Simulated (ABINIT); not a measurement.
Geometry relaxation of P (part 1 of 4)

System: P (R-3m, 2 atoms in the cell).
Method: Kohn-Sham DFT of a periodic cell, LDA, PseudoDojo NC SR LDA v0.4.1 standard, no spin polarisation (ABINIT 10.8.3).

The structure derives from a Materials Project entry.

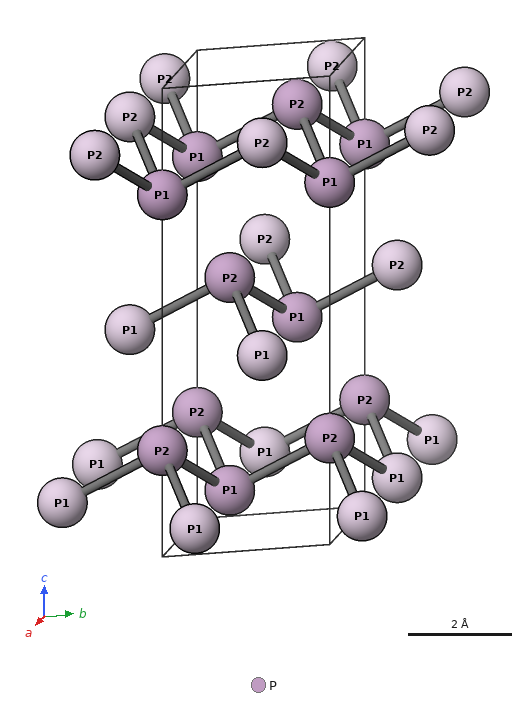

The structure as given in the input (ball-and-stick view of the cell 3 times as large as that of the calculation, set on its symmetry axes, seen slightly off an axis; neighbours outside the cell are drawn fainter; atoms are numbered from 1 in the order of the input). Near neighbours in the crystal (not all of them lie inside the picture): P has 3 P at 2.29 Å.

### Input file
```
# Pseudopotentials
pp_dirpath "./"
pseudos "P.upf"

# Structure
acell 3*1.0
rprim
     3.2611479528     1.8828246485     5.9142380806
    -3.2611479528     1.8828246485     5.9142380806
     0.0000000000    -3.7656492968     5.9142380806
ntypat 1
znucl 15
natom 2
typat 1 1
chkprim 0
chksymtnons 0
tolsym 1.0e-6
xred
   0.7729197500   0.7729197500   0.7729197500
   0.2270802500   0.2270802500   0.2270802500

# Plane-wave basis
ecut 653.073270 eV
ecutsm 0.5

# k points
kptopt 1
ngkpt 7 7 7
nshiftk 1
shiftk 0.0 0.0 0.0

# Exchange and correlation
ixc 7

# Bands and occupations
nband 9
occopt 3
tsmear 0.05 eV

# SCF cycle
nstep 80
tolvrs 1.0e-12

# Output
iomode 3
prteig 0
prtebands 0
prtwf 0
prtden 0

# Relaxation
ionmov 2
optcell 2
ntime 50
tolmxf 2.0e-5
dilatmx 1.08
```

Run on 1 thread of Intel Xeon (Granite Rapids), 32 GiB of memory available, shared host.

Launch command:
```bash
abinit run.abi > log 2>&1
```

### What the program printed
```
.Version 10.8.3 of ABINIT
 Symmetries : space group R-3 m (#166); Bravais hR (rhombohedral)
================================================================================
 Values of the parameters that define the memory need of the present run
     intxc =       0    ionmov =       2      iscf =       7    lmnmax =       6
     lnmax =       6     mgfft =      36  mpssoang =       3    mqgrid =    3001
     natom =       2  nloc_mem =       1    nspden =       1   nspinor =       1
    nsppol =       1      nsym =      12    n1xccc =    2501    ntypat =       1
    occopt =       3   xclevel =       1
       mpw =        1554          nfft =       46656          nkpt =          44
================================================================================
================================================================================

--------------------------------------------------------------------------------
------------- Echo of variables that govern the present computation ------------
--------------------------------------------------------------------------------
 -outvars: echo values of preprocessed input variables --------
            acell      1.0000000000E+00  1.0000000000E+00  1.0000000000E+00 Bohr
              amu      3.09737620E+01
          chkprim           0
      chksymtnons           0
          dilatmx      1.08000000E+00
             ecut      2.40000000E+01 Hartree
           ecutsm      5.00000000E-01 Hartree
           ionmov           2
              ixc           7
         kptrlatt        7    0    0      0    7    0      0    0    7
          kptrlen      4.56560713E+01
            natom           2
            nband           9
            ngfft          36      36      36
             nkpt          44
            nstep          80
             nsym          12
            ntime          50
           ntypat           1
           occopt           3
          optcell           2
           prtden           0
        prtebands           0
           prteig           0
            prtwf           0
            rprim      3.2611479528E+00  1.8828246485E+00  5.9142380806E+00
                      -3.2611479528E+00  1.8828246485E+00  5.9142380806E+00
                       0.0000000000E+00 -3.7656492968E+00  5.9142380806E+00
          spgroup         166
           tolmxf      2.00000000E-05
           tolsym      1.00000000E-06
           tolvrs      1.00000000E-12
           tsmear      1.83746611E-03 Hartree
            typat      1  1
           xangst      3.9066280955E-17  8.1802566152E-11  7.2569744727E+00
                       2.4708268800E-18  2.4033185350E-11  2.1320655573E+00
            xcart      7.3824571763E-17  1.5458444642E-10  1.3713694256E+01
                       4.6691861078E-18  4.5416138245E-11  4.0290199857E+00
             xred      7.7291975000E-01  7.7291975000E-01  7.7291975000E-01
                       2.2708025000E-01  2.2708025000E-01  2.2708025000E-01
            znucl       15.00000

================================================================================

 chkinp: Checking input parameters for consistency.

================================================================================
== DATASET  1 ==================================================================

--- !DatasetInfo
iteration_state: {dtset: 1, }
dimensions: {natom: 2, nkpt: 44, mband: 9, nsppol: 1, nspinor: 1, nspden: 1, mpw: 1554, }
cutoff_energies: {ecut:  24.0, pawecutdg:  -1.0, }
electrons: {nelect:   1.00000000E+01, charge:   0.00000000E+00, occopt:   3.00000000E+00, tsmear:   1.83746611E-03, }
meta: {optdriver: 0, ionmov: 2, optcell: 2, iscf: 7, paral_kgb: 0, }
...

 Exchange-correlation functional for the present dataset will be:
  LDA: Perdew-Wang 92 LSD fit to Ceperley-Alder data - ixc=7
  J.P.Perdew and Y.Wang, PRB 45, 13244 (1992)

 Real(R)+Recip(G) space primitive vectors, cartesian coordinates (Bohr,Bohr^-1):
 R(1)=  3.2611480  1.8828246  5.9142381  G(1)=  0.1533202  0.0885195  0.0563612
 R(2)= -3.2611480  1.8828246  5.9142381  G(2)= -0.1533202  0.0885195  0.0563612
 R(3)=  0.0000000 -3.7656493  5.9142381  G(3)=  0.0000000 -0.1770390  0.0563612
 Unit cell volume ucvol=  2.1788655E+02 bohr^3
 Angles (23,13,12)=  5.54369395E+01  5.54369395E+01  5.54369395E+01 degrees

 getcut: wavevector=  0.0000  0.0000  0.0000  ngfft=  36  36  36
         ecut(hartree)=     27.994   => boxcut(ratio)=   2.15613

--- Pseudopotential description ------------------------------------------------
- pspini: atom type   1  psp file is ./P.upf
  15.00000   5.00000  180309                  znucl, zion, pspdat
12 -1012 2 -1 1298                            pspcod,pspxc,lmax,lloc,mmax
     nproj     2     2     2

   1.40632654E+02                                ecore*ucvol(ha*bohr**3)
--------------------------------------------------------------------------------

================================================================================

=== [ionmov= 2] Broyden-Fletcher-Goldfarb-Shanno method (forces)
================================================================================

--- Iteration: ( 1/50) Internal Cycle: (1/1)
--------------------------------------------------------------------------------

---SELF-CONSISTENT-FIELD CONVERGENCE--------------------------------------------

--- !BeginCycle
iteration_state: {dtset: 1, itime: 1, icycle: 1, }
solver: {iscf: 7, nstep: 80, nline: 4, wfoptalg: 0, }
tolerances: {tolvrs: 1.00E-12, }
...

     iter   Etot(hartree)      deltaE(h)  residm     vres2
 ETOT  1  -13.904778934695    -1.390E+01 4.989E-02 2.427E+00
 ETOT  2  -13.911448780262    -6.670E-03 5.994E-03 2.074E-02
 ETOT  3  -13.911451081360    -2.301E-06 7.568E-04 3.566E-04
 ETOT  4  -13.911451111640    -3.028E-08 4.636E-04 1.036E-05
 ETOT  5  -13.911451112570    -9.307E-10 6.458E-04 3.155E-07
 ETOT  6  -13.911451112602    -3.126E-11 3.316E-04 1.244E-09
 ETOT  7  -13.911451112602    -7.105E-14 2.789E-04 2.924E-12
 ETOT  8  -13.911451112602    -1.421E-13 1.397E-04 3.484E-14

 At SCF step    8       vres2   =  3.48E-14 < tolvrs=  1.00E-12 =>converged.

 Cartesian components of stress tensor (hartree/bohr^3)
  sigma(1 1)=  9.35075758E-05  sigma(3 2)= -3.44450482E-14
  sigma(2 2)=  9.35075758E-05  sigma(3 1)=  0.00000000E+00
  sigma(3 3)=  1.54540664E-04  sigma(2 1)=  0.00000000E+00

--- !ResultsGS
iteration_state: {dtset: 1, itime: 1, icycle: 1, }
comment   : Summary of ground state results
lattice_vectors:
- [  3.2611480,   1.8828246,   5.9142381, ]
- [ -3.2611480,   1.8828246,   5.9142381, ]
- [  0.0000000,  -3.7656493,   5.9142381, ]
lattice_lengths: [   7.01130,    7.01130,    7.01130, ]
lattice_angles: [ 55.437,  55.437,  55.437, ] # degrees, (23, 13, 12)
lattice_volume:   2.1788655E+02
convergence: {deltae: -1.421E-13, res2:  3.484E-14, residm:  1.397E-04, diffor: null, }
etotal    :  -1.39114511E+01
entropy   :   0.00000000E+00
fermie    :   3.01648825E-01
cartesian_stress_tensor: # hartree/bohr^3
- [  9.35075758E-05,   0.00000000E+00,   0.00000000E+00, ]
- [  0.00000000E+00,   9.35075758E-05,  -3.44450482E-14, ]
- [  0.00000000E+00,  -3.44450482E-14,   1.54540664E-04, ]
pressure_GPa:  -3.3496E+00
xred      :
- [  7.7292E-01,   7.7292E-01,   7.7292E-01,  P]
- [  2.2708E-01,   2.2708E-01,   2.2708E-01,  P]
cartesian_forces: # hartree/bohr
- [ -4.41418233E-19,  -1.19250581E-19,  -2.53796686E-03, ]
- [  4.41418233E-19,   1.19250581E-19,   2.53796686E-03, ]
force_length_stats: {min:   2.53796686E-03, max:   2.53796686E-03, mean:   2.53796686E-03, }
...

 Integrated electronic density in atomic spheres:
 ------------------------------------------------
 Atom  Sphere_radius  Integrated_density
    1        2.00000          2.73807145
    2        2.00000          2.73807145

---OUTPUT-----------------------------------------------------------------------

 Cartesian coordinates (xcart) [bohr]
  7.38245717634925E-17  1.54584446423399E-10  1.37136942560935E+01
  4.66918610778606E-18  4.54161382452647E-11  4.02901998570651E+00
 Reduced coordinates (xred)
  7.72919750000000E-01  7.72919750000000E-01  7.72919750000000E-01
  2.27080250000000E-01  2.27080250000000E-01  2.27080250000000E-01
 Cartesian forces (fcart) [Ha/bohr]; max,rms= 2.53797E-03 1.46530E-03 (free atoms)
 -4.41418232894807E-19 -1.19250581432200E-19 -2.53796685988402E-03
  4.41418232894807E-19  1.19250581432200E-19  2.53796685988402E-03
 Gradient of E wrt nuclear positions in reduced coordinates (gred)
  1.50101402500269E-02  1.50101402500269E-02  1.50101402500269E-02
 -1.50101402500269E-02 -1.50101402500269E-02 -1.50101402500269E-02
 Scale of Primitive Cell (acell) [bohr]
  1.00000000000000E+00  1.00000000000000E+00  1.00000000000000E+00
 Real space primitive translations (rprimd) [bohr]
  3.26114795280000E+00  1.88282464850000E+00  5.91423808060000E+00
 -3.26114795280000E+00  1.88282464850000E+00  5.91423808060000E+00
  0.00000000000000E+00 -3.76564929680000E+00  5.91423808060000E+00
 Unitary Cell Volume (ucvol) [Bohr^3]=  2.17886554459873E+02
 Angles (23,13,12)= [degrees]
  5.54369394801669E+01  5.54369394801669E+01  5.54369394795863E+01
 Lengths [Bohr]
  7.01129992947599E+00  7.01129992947599E+00  7.01129992943602E+00
 Stress tensor in cartesian coordinates (strten) [Ha/bohr^3]
  9.35075758333953E-05  0.00000000000000E+00  0.00000000000000E+00
  0.00000000000000E+00  9.35075757780308E-05 -3.44450482072426E-14
  0.00000000000000E+00 -3.44450482072426E-14  1.54540664200348E-04
 Total energy (etotal) [Ha]= -1.39114511126018E+01

--- Iteration: ( 2/50) Internal Cycle: (1/1)
--------------------------------------------------------------------------------

---SELF-CONSISTENT-FIELD CONVERGENCE--------------------------------------------

--- !BeginCycle
iteration_state: {dtset: 1, itime: 2, icycle: 1, }
solver: {iscf: 7, nstep: 80, nline: 4, wfoptalg: 0, }
tolerances: {tolvrs: 1.00E-12, }
...

     iter   Etot(hartree)      deltaE(h)  residm     vres2
 ETOT  1  -13.911704249549    -1.391E+01 1.006E-02 4.820E-02
 ETOT  2  -13.911709847477    -5.598E-06 9.991E-05 1.047E-03
 ETOT  3  -13.911709944980    -9.750E-08 1.917E-03 5.007E-05
 ETOT  4  -13.911709950011    -5.031E-09 7.045E-06 5.570E-07
 ETOT  5  -13.911709950056    -4.520E-11 3.118E-05 5.967E-09
 ETOT  6  -13.911709950057    -4.192E-13 2.095E-06 1.037E-10
 ETOT  7  -13.911709950057    -4.974E-14 8.431E-07 3.110E-13

 At SCF step    7       vres2   =  3.11E-13 < tolvrs=  1.00E-12 =>converged.

 Cartesian components of stress tensor (hartree/bohr^3)
  sigma(1 1)=  6.95005672E-05  sigma(3 2)= -3.48672741E-14
  sigma(2 2)=  6.95005671E-05  sigma(3 1)=  0.00000000E+00
  sigma(3 3)=  1.31886789E-04  sigma(2 1)=  0.00000000E+00

--- !ResultsGS
iteration_state: {dtset: 1, itime: 2, icycle: 1, }
comment   : Summary of ground state results
lattice_vectors:
- [  3.2519997,   1.8775429,   5.8868184, ]
- [ -3.2519997,   1.8775429,   5.8868184, ]
- [  0.0000000,  -3.7550858,   5.8868184, ]
lattice_lengths: [   6.98250,    6.98250,    6.98250, ]
lattice_angles: [ 55.516,  55.516,  55.516, ] # degrees, (23, 13, 12)
lattice_volume:   2.1566132E+02
convergence: {deltae: -4.974E-14, res2:  3.110E-13, residm:  8.431E-07, diffor: null, }
etotal    :  -1.39117100E+01
entropy   :   0.00000000E+00
fermie    :   3.06260959E-01
cartesian_stress_tensor: # hartree/bohr^3
- [  6.95005672E-05,   0.00000000E+00,   0.00000000E+00, ]
- [  0.00000000E+00,   6.95005671E-05,  -3.48672741E-14, ]
- [  0.00000000E+00,  -3.48672741E-14,   1.31886789E-04, ]
pressure_GPa:  -2.6566E+00
xred      :
- [  7.7278E-01,   7.7278E-01,   7.7278E-01,  P]
- [  2.2722E-01,   2.2722E-01,   2.2722E-01,  P]
cartesian_forces: # hartree/bohr
- [ -1.38584956E-18,   2.64216696E-19,  -3.46154665E-03, ]
- [  1.38584956E-18,  -2.64216696E-19,   3.46154665E-03, ]
force_length_stats: {min:   3.46154665E-03, max:   3.46154665E-03, mean:   3.46154665E-03, }
...

 Integrated electronic density in atomic spheres:
 ------------------------------------------------
 Atom  Sphere_radius  Integrated_density
    1        2.00000          2.74981135
    2        2.00000          2.74981135

---OUTPUT-----------------------------------------------------------------------

 Cartesian coordinates (xcart) [bohr]
 -4.83288361571145E-16  1.53838832730000E-10  1.36475883532368E+01
 -1.75629046340527E-16  4.52345916817220E-11  4.01286676325384E+00
 Reduced coordinates (xred)
  7.72776707237472E-01  7.72776707237472E-01  7.72776707237472E-01
  2.27223292762528E-01  2.27223292762528E-01  2.27223292762528E-01
 Cartesian forces (fcart) [Ha/bohr]; max,rms= 3.46155E-03 1.99852E-03 (free atoms)
 -1.38584956261302E-18  2.64216695814884E-19 -3.46154665300056E-03
  1.38584956261302E-18 -2.64216695814884E-19  3.46154665300056E-03
 Gradient of E wrt nuclear positions in reduced coordinates (gred)
  2.03774964329850E-02  2.03774964329850E-02  2.03774964329850E-02
 -2.03774964329850E-02 -2.03774964329850E-02 -2.03774964329850E-02
 Scale of Primitive Cell (acell) [bohr]
  6.98249954334866E+00  6.98249954334866E+00  6.98249954330885E+00
 Real space primitive translations (rprimd) [bohr]
  3.25199969161770E+00  1.87754289744342E+00  5.88681837216355E+00
 -3.25199969161770E+00  1.87754289744342E+00  5.88681837216355E+00
  0.00000000000000E+00 -3.75508579468777E+00  5.88681837216355E+00
 Unitary Cell Volume (ucvol) [Bohr^3]=  2.15661316042119E+02
 Angles (23,13,12)= [degrees]
  5.55156983997737E+01  5.55156983997736E+01  5.55156983991920E+01
 Lengths [Bohr]
  6.98249954334865E+00  6.98249954334866E+00  6.98249954330885E+00
 Stress tensor in cartesian coordinates (strten) [Ha/bohr^3]
  6.95005671816412E-05  0.00000000000000E+00  0.00000000000000E+00
  0.00000000000000E+00  6.95005671255996E-05 -3.48672741359610E-14
  0.00000000000000E+00 -3.48672741359610E-14  1.31886789166142E-04
 Total energy (etotal) [Ha]= -1.39117099500566E+01

 Difference of energy with previous step (new-old):
           Absolute (Ha)=-2.58837E-04
           Relative     =-1.86059E-05
```

Timing: the LDA cell relaxation behind this (2 atoms in its input) took 1.7 min of wall time on one thread of Intel Xeon 6975P-C (Granite Rapids). The machine was shared with other jobs.
